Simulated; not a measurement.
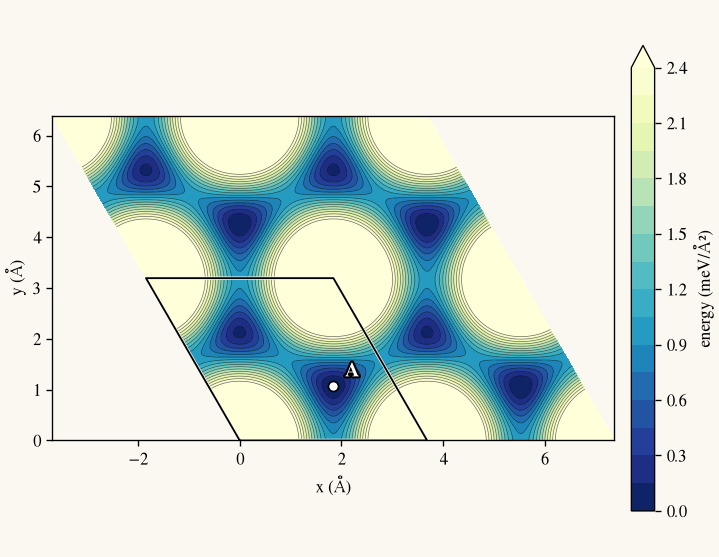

A bilayer of two YCl sheets (8 atoms in the cell). 
- The upper layer of a bilayer is slid over the lower one; relaxed at each slide: the heights of all atoms; the origin of the map has Cl5 above Cl4.
- Places are given modulo a cell vector. The map is drawn in real space over the plane of the slide.
- The scan uses a 6 × 6 grid; 10 points were computed and 26 follow by symmetry.
- All energies are given in meV/Å² relative to the lowest grid point.
- Method: DFT PBE+D3(BJ), scalar-relativistic, plane waves, PAW. Settings: cutoff 420 eV, k-mesh 9×9×1, gaussian smearing 0.1 eV, no spin polarisation.

In the figure: filled contours, the outline of one cell of the 2 × 2 shown, one colour for all values above the top of the scale, the point A. Between grid points the surface is interpolated.

Q: What is the easiest way out of the well at A, and how high is the barrier?

A: The easiest path leads from the well at (4/6, 2/6) of the cell vectors to the well at (2/6, 4/6) of the cell vectors, about 0.11 meV/Å² higher. Its highest point lies about 0.94 meV/Å² above the bottom of the first well on the interpolated surface, at (0/6, 3/6) of the cell vectors. Seen from the upper well the barrier is about 0.83 meV/Å². This is the barrier on the constrained surface; relaxing the other coordinates would change it.

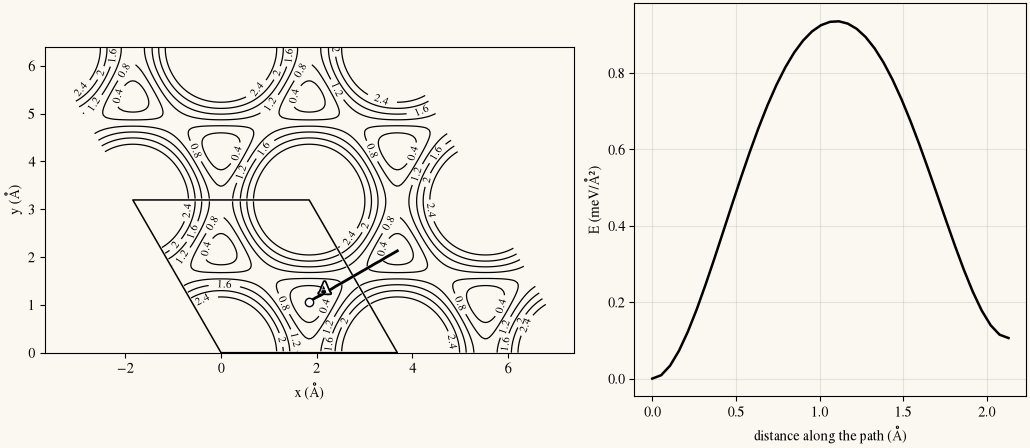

The picture shows contour lines labelled in meV/Å² (none above 2.4), a line along the lowest path, the outline of one cell of the 2 × 2 shown, the energy along the path at the right. Between grid points the surface is interpolated.

Time and hardware: the run behind this (8 atoms in its input) took 16 min on one thread of AMD EPYC 9R45 (Zen 5). Launch command: `dft run input.yaml --threads 1 --pin off --max-ram 3072MiB --backend cpu --events-out ev --progress --plain --runs-dir out`. The host was shared, so the time is rough. The program was a development build.
